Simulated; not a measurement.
**Single-point calculation of ZrSiO₄**

ZrSiO₄ (I4₁/amd, 12 atoms in the cell), computed with DFT PBE, scalar-relativistic, plane waves, PAW, no spin polarisation.

The structure derives from an entry of the Crystallography Open Database. It belongs to a series of runs on one base structure; here: the database's cell and atoms. Figures and captions count atoms from 1; the log counts them from 0 in places.

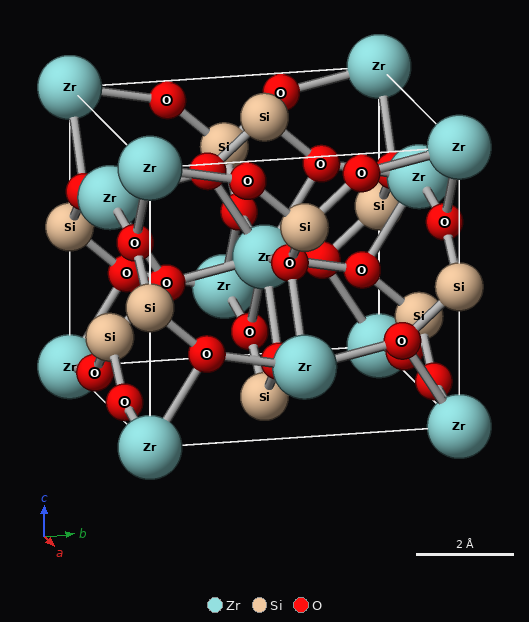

**Figure 1.** The input geometry (ball-and-stick view of the cell 2 times as large as that of the calculation, set on its symmetry axes, seen slightly off an axis).

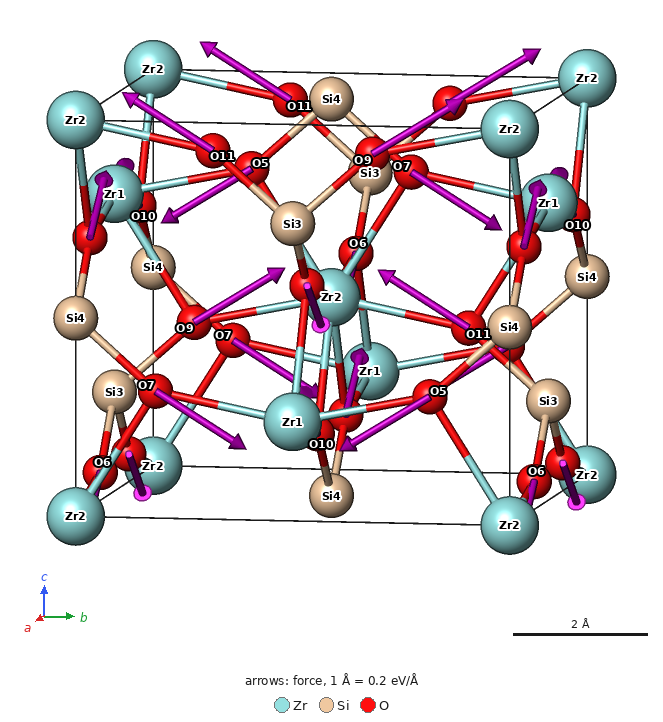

**Figure 2.** Forces on the atoms as pink arrows (ball-and-stick view of the cell 2 times as large as that of the calculation, set on its symmetry axes, seen slightly off an axis; atoms are numbered from 1 in the order of the input). The largest act on all 8 O atoms (0.33 eV/Å). The geometry is not a stationary point of this energy.

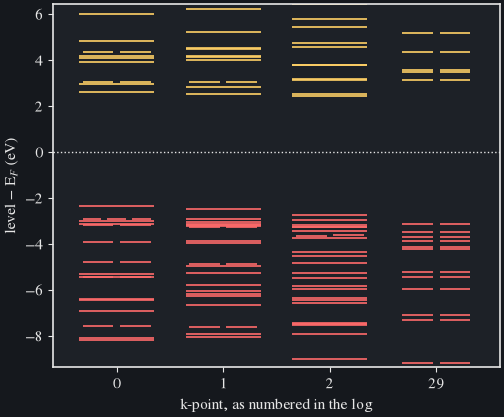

**Figure 3.** Kohn–Sham levels near the Fermi level (dotted) at the few k-points that the log prints; levels within 0.02 eV of each other stand side by side. Among these points the highest filled and lowest empty levels are 4.81 eV apart; the gap on the full mesh, 4.74 eV, has an edge at a point that isn't printed.

These pictures come from the run below.

### Input
```yaml
crystal:
  lattice:
    - [-3.3035, 3.3035, 2.991]
    - [3.3035, -3.3035, 2.991]
    - [3.3035, 3.3035, -2.991]
  atoms:
    - { symbol: Zr, position: [0.75, 0.25, 0.5] }
    - { symbol: Zr, position: [0.0, 0.0, 0.0] }
    - { symbol: Si, position: [0.25, 0.75, 0.5] }
    - { symbol: Si, position: [0.5, 0.5, 0.0] }
    - { symbol: O, position: [0.1364, 0.3203, 0.8161] }
    - { symbol: O, position: [0.0703, 0.7542, 0.6839] }
    - { symbol: O, position: [0.5042, 0.3203, 0.1839] }
    - { symbol: O, position: [0.0703, 0.3864, 0.3161] }
    - { symbol: O, position: [0.6136, 0.9297, 0.6839] }
    - { symbol: O, position: [0.6797, 0.8636, 0.1839] }
    - { symbol: O, position: [0.2458, 0.9297, 0.3161] }
    - { symbol: O, position: [0.6797, 0.4958, 0.8161] }
basis:
  ecutwfc: 420
kpoints:
  mp_grid: { grid: [6, 6, 6] }
hamiltonian:
  xc: pbe
scf:
  occupations: { method: gaussian, width: 0.02 }
output:
  forces: true
  stress: true
  eigenvalues: true
  populations: true
```

Launch command:
```bash
dft run input.yaml --threads 2 --pin off --max-ram 5120MiB --backend cpu --events-out ev --progress --plain --runs-dir out
```

### The program's output
```
Engine: dft, x86_64-unknown-linux-gnu
Pseudopotentials: kind: paw
Pseudopotential: Zr, paw, valence charge 12, recommended cutoff 420 eV (normal), Zr.paw
Pseudopotential: Si, paw, valence charge 4, recommended cutoff 420 eV (normal), Si.paw
Pseudopotential: O, paw, valence charge 6, recommended cutoff 420 eV (normal), O.paw
Functional definition: PBE
  parameter kappa = 0.804
  parameter beta = 0.06672455060314922
  exchange = pbe_x(kappa = kappa, mu = beta*pi^2/3)
  correlation = pbe_c(beta = beta)
Crystal: 12 atoms, lattice volume = 130.564 Å³
Basis set: ecut = 420 eV, 2529 PW (Γ), exchange–correlation on 80×80×80 points (8 copies of the dense FFT grid, shifted against one another)
Bands: 52, of which v1, the nominal top of the filled ones, is band 40 counted from 1 (39 counted from 0)
Symmetry: 16 space group operations
Space group: I41/amd (ITA 141), of the structure as read, at distance tolerance 5.1e-5 Å
k-points: 30 of 216
Non-local potential: Zr, projectors of the file, l = 0: 3, l = 1: 2, l = 2: 2, l = 3: 2
Non-local potential: Si, projectors of the file, l = 0: 2, l = 1: 2, l = 2: 2
Non-local potential: O, projectors of the file, l = 0: 2, l = 1: 2, l = 2: 1
PAW form: soft (Blöchl's): semilocal exchange-correlation on the pseudo side does not see the compensation charge
PAW one-centre angular grid: Zr, 590 points (default); XC on 64 Gauss nodes
PAW one-centre angular grid: Si, 110 points (default); XC on 64 Gauss nodes
PAW one-centre angular grid: O, 110 points (default); XC on 64 Gauss nodes
Initial density: superposition of atomic densities (neutral atoms: chi_scale 0, normalization atom), corrected by the library's trained network
Initial wavefunctions: pseudopotential atomic-orbital guess
Functional: x = pbe(κ = 0.804, μ = 0.2195149727645171), c = pbe(β = 0.06672455060314922)
SCF iter   1: F=—  HF=-14196.361076 eV  |F-HF|=—  |Δ(HF+E_count)|=         —  Δρ=2.52e-3  dr2=2.75e-3  ethr=1.77e-3  ⟨swp⟩=6.2  Hψ=6494  notcnv=0  defer=10
preconditioner: auto → Resta (q_TF=auto, 2.514 Å⁻¹)  ε∞=4.0  [insulator: Δε(μ)=4.721 eV  Ē_g=16.326 eV  σ=0.020 eV  W_gap=1.00  n_scr=42 (ndim 8)  ℏωp=28.3 eV  f_vac=0.006  D(μ)=0.00/eV (n_scr^D=0)  ε∞_Penn≈4.0]
SCF iter   2: F=—  HF=-14196.362220 eV  |F-HF|=—  |Δ(HF+E_count)|=   1.14e-3  Δρ=1.40e-3  dr2=6.28e-4  ethr=3.43e-6  ⟨swp⟩=2.0  Hψ=3202  notcnv=0  defer=158
SCF iter   3: F=—  HF=-14196.363125 eV  |F-HF|=—  |Δ(HF+E_count)|=   9.04e-4  Δρ=4.54e-4  dr2=6.68e-5  ethr=7.85e-7  ⟨swp⟩=2.2  Hψ=2485  notcnv=0  defer=158
SCF iter   4: F=—  HF=-14196.363298 eV  |F-HF|=—  |Δ(HF+E_count)|=   1.73e-4  Δρ=1.10e-4  dr2=1.54e-5  ethr=8.35e-8  ⟨swp⟩=2.0  Hψ=2590  notcnv=0  defer=158
SCF iter   5: F=—  HF=-14196.363299 eV  |F-HF|=—  |Δ(HF+E_count)|=   1.46e-6  Δρ=4.58e-5  dr2=3.23e-6  ethr=1.92e-8  ⟨swp⟩=2.0  Hψ=2272  notcnv=0  defer=158
SCF iter   6: F=-14196.363299 eV  HF=-14196.363299 eV  |F-HF|=4.34e-8  |Δ(HF+E_count)|=   3.20e-7  Δρ=6.50e-6  dr2=5.08e-8  ethr=1.25e-10  ⟨swp⟩=9.1  Hψ=7514  notcnv=0
SCF 1 converged in 6 iterations: F = -14196.363299 eV  dr2 = 5.08e-8
  greatest PAW one-centre occupation: 0.995 electrons in one spin orbital (limit 2), on the Zr atom at site 1 (counted from 0), in its partial waves of l = 0
SCF converged after 6 iterations
Free energy (F): -14196.363299 eV
Harris-Foulkes:  -14196.363299 eV  (|F-HF|=4.34e-8)
Internal energy: -14196.363299 eV  (E = F + TS)
E sigma→0 (E₀):  -14196.363299 eV
Fermi energy:    10.469619 eV
--- Per-component energies (eV) ---
  E_band       = -264.009521
  E_kinetic    = 2182.319429
  E_local      = -4297.812456  (includes V_loc(G=0)·N_el)
  E_nonlocal   = 583.700790
  E_hartree    = 1481.201653
  E_xc         = -1033.982442
  E_vxc        = -1241.842767  (∫ρ·V_xc dr)
  E_paw        = -8199.968243  (= ΣΔE_a)
  E_vpaw       = -452.793078  (= ΣTr[D̂ρ^β])
  E_aug_tail   = 0.020062  (compensation charges beyond the density's cutoff)
  E_ewald      = -4911.842090
  E_smearing   = -0.000000  (= −TS)
  E_closure    = -0.000000  (closes the sum)
  Σ components = -14196.363299   (vs F -14196.363299, Δ=0.00e0)
--- Forces (eV/Å), atoms counted from 1 ---
  atom   1  Zr     0.00000000     0.00000000     0.00000000
  atom   2  Zr     0.00000000     0.00000000     0.00000000
  atom   3  Si     0.00000000     0.00000000     0.00000000
  atom   4  Si     0.00000000     0.00000000     0.00000000
  atom   5  O      0.00000000    -0.27832930    -0.17144322
  atom   6  O      0.27832930    -0.00000000    -0.17144322
  atom   7  O     -0.00000000     0.27832930    -0.17144322
  atom   8  O     -0.27832930    -0.00000000    -0.17144322
  atom   9  O      0.00000000     0.27832930     0.17144322
  atom  10  O      0.27832930    -0.00000000     0.17144322
  atom  11  O     -0.00000000    -0.27832930     0.17144322
  atom  12  O     -0.27832930    -0.00000000     0.17144322
  max |Σ_I F_I| component: 8.33e-17 eV/Å
--- Stress (GPa, compression-positive) ---
        6.550599      -0.000000      -0.000000
       -0.000000       6.550599      -0.000000
       -0.000000      -0.000000       6.930222
  P = ⅓ Tr σ = 6.6771 GPa (66.771 kbar)
--- Band table (eV; the first three rows and the last of 30) ---
  k-point 0: bands = ["-39.4812", "-39.4525", "-17.7645", "-17.7645", "-17.6402", "-17.5931", "-17.4769", "-17.4769", "-10.9118", "-10.0335", "-9.1416", "-8.9448", "-8.5835", "-8.5835", "-8.3957", "-8.3957", "0.7146", "2.2893", "2.3635", "2.8653", "2.8653", "3.5278", "4.0277", "4.0617", "5.0029", "5.0373", "5.0373", "5.1523", "5.6879", "5.6879", "6.5237", "6.5237", "7.2606", "7.2606", "7.3060", "7.4398", "7.5432", "7.5567", "7.5567", "8.0996", "13.0699", "13.4391", "13.5264", "13.5264", "14.3667", "14.5562", "14.6432", "14.8178", "14.8178", "15.2787", "16.4730", "17.6886"]
  k-point 1: bands = ["-39.4792", "-39.4544", "-17.7747", "-17.7480", "-17.6295", "-17.6074", "-17.4996", "-17.4627", "-10.8114", "-10.0331", "-9.0934", "-8.9266", "-8.6404", "-8.6146", "-8.4970", "-8.4473", "0.9214", "2.4213", "2.5354", "2.8374", "2.8526", "3.7784", "4.1702", "4.2565", "4.4277", "4.6514", "5.1800", "5.4875", "5.5722", "5.5739", "6.4891", "6.6013", "7.1938", "7.2035", "7.2491", "7.2938", "7.3286", "7.4058", "7.5515", "7.9833", "13.0003", "13.2681", "13.5140", "13.5213", "14.4758", "14.5887", "14.6517", "14.9459", "14.9724", "15.6763", "16.6794", "17.7447"]
  k-point 2: bands = ["-39.4740", "-39.4597", "-17.7763", "-17.7014", "-17.6943", "-17.5586", "-17.5442", "-17.4586", "-10.5501", "-10.0726", "-8.9606", "-8.8733", "-8.7621", "-8.7091", "-8.6935", "-8.5868", "1.4648", "2.5347", "2.9457", "2.9744", "3.0000", "3.8647", "4.0301", "4.1140", "4.5128", "4.6252", "4.9669", "5.1934", "5.6058", "5.9283", "6.1132", "6.7061", "6.8197", "6.8333", "7.0264", "7.1831", "7.2141", "7.3022", "7.4797", "7.7102", "12.9099", "13.0011", "13.5912", "13.6154", "14.2291", "14.2599", "15.0203", "15.1987", "15.8774", "16.2353", "16.8812", "17.6195"]
  k-point 29: bands = ["-39.4668", "-39.4668", "-17.7862", "-17.7862", "-17.6197", "-17.6197", "-17.4595", "-17.4595", "-10.4392", "-10.4392", "-9.0949", "-9.0949", "-8.4987", "-8.4987", "-8.4908", "-8.4908", "1.2847", "1.2847", "3.1515", "3.1515", "3.3439", "3.3439", "4.4772", "4.4772", "5.0308", "5.0308", "5.2476", "5.2476", "6.2334", "6.2334", "6.3152", "6.3152", "6.5665", "6.5665", "6.7490", "6.7490", "6.9863", "6.9863", "7.3397", "7.3397", "13.5873", "13.5873", "13.9551", "13.9551", "14.0278", "14.0278", "14.7932", "14.7932", "15.6519", "15.6519", "17.6193", "17.6193"]
--- Löwdin populations: 12 sites ---
  site symbol       q [e]
     0     Zr     10.4441
     1     Zr     10.4441
     2     Si      2.3403
     3     Si      2.3403
     4      O      6.7238
     5      O      6.7238
     6      O      6.7238
     7      O      6.7238
     8      O      6.7238
     9      O      6.7238
    10      O      6.7238
    11      O      6.7238
  spilling = 0.008009 (of n_electrons = 80.000000)
```

### File populations.tsv
```
# site	symbol	l	j	q
# orbitals = lowdin
# n_electrons = 80.000000
# spilling = 0.008009
0	Zr	0_4S	-	1.951543
0	Zr	0_5S	-	0.382909
0	Zr	1_4P	-	5.982991
0	Zr	2_4D	-	2.126624
1	Zr	0_4S	-	1.951543
1	Zr	0_5S	-	0.382909
1	Zr	1_4P	-	5.982991
1	Zr	2_4D	-	2.126624
2	Si	0_3S	-	0.719777
2	Si	1_3P	-	1.620538
3	Si	0_3S	-	0.719777
3	Si	1_3P	-	1.620538
4	O	0_2S	-	1.657218
4	O	1_2P	-	5.066596
5	O	0_2S	-	1.657218
5	O	1_2P	-	5.066596
6	O	0_2S	-	1.657218
6	O	1_2P	-	5.066596
7	O	0_2S	-	1.657218
7	O	1_2P	-	5.066596
8	O	0_2S	-	1.657218
8	O	1_2P	-	5.066596
9	O	0_2S	-	1.657218
9	O	1_2P	-	5.066596
10	O	0_2S	-	1.657218
10	O	1_2P	-	5.066596
11	O	0_2S	-	1.657218
11	O	1_2P	-	5.066596
```

### Summary

```csv
quantity,value
outcome,converged
space group (tolerance 0.01 Å),I4₁/amd (141)
electrons treated,80
free energy,−14196.3633 eV
Fermi energy,10.470 eV
gap on the k-point mesh,4.74 eV
pressure,6.68 GPa
largest force (length of the vector),0.327 eV/Å
hardware,"2 threads of AMD EPYC (Zen 5), 24 GiB of memory available, shared host"
wall time,2.7 s (CPU time 5.1 s)
peak memory,0.57 GiB
```

### Notes

The cell is under a pressure of 6.7 GPa at this level, so it is not at its volume of zero pressure.
